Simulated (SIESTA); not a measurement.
System: Ge, space group Cmmm (No. 65).

The given structure:
```
CELL_PARAMETERS angstrom
1.39715 -2.60052 0.00000
1.39715 2.60052 0.00000
0.00000 0.00000 2.69823
ATOMIC_POSITIONS crystal
Ge 0.50000 0.50000 0.00000
```

Calculation (SIESTA 5.4.2): DFT in numerical atomic orbitals with pseudopotentials, no spin polarisation; energies at scaled volumes of the given cell, shape and fractions fixed, counted from the fit's minimum, third-order Birch-Murnaghan fit. Level: PBEsol.

| setting | value |
| --- | --- |
| k mesh | 11×11×10 |
| occupations | Fermi–Dirac |
| smearing width | 0.05 eV |
| potentials | PseudoDojo 0.4 standard, converted to PSML, two zetas on semicore shells |
| program settings | basis DZP, mesh cutoff 800 Ry |

What does the calculation give for the energy and pressure against volume? The volume takes the values 18.43, 18.82, 19.21, 19.61, 20.00, 20.39, 20.78 Å³/atom.

A third-order Birch–Murnaghan fit gives V0 = 18.86 Å³/atom, B0 = 71.2 GPa and B′ = 5.1. The energy is 2.27 meV/atom at volume 18.43 Å³/atom and 35.71 meV/atom at 20.78 Å³/atom; the lowest computed point is at volume 18.82 Å³/atom (0.08 meV/atom), in a single well. The pressure falls from 1.73 GPa at volume 18.43 Å³/atom to −5.46 GPa at 20.78 Å³/atom, and changes sign near 18.85 Å³/atom.

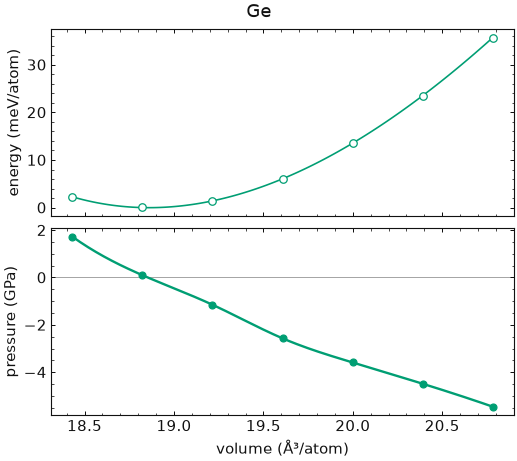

Limits of the calculation: mulliken charges mean little with such far-reaching orbitals; the atomic fractions, and in a volume scan the shape, are frozen while scaling, which makes layered, chain and framework solids too stiff.

The PBEsol equation of state behind this took 4.9 min on one thread of Arm Neoverse V1. The host was shared with other jobs.
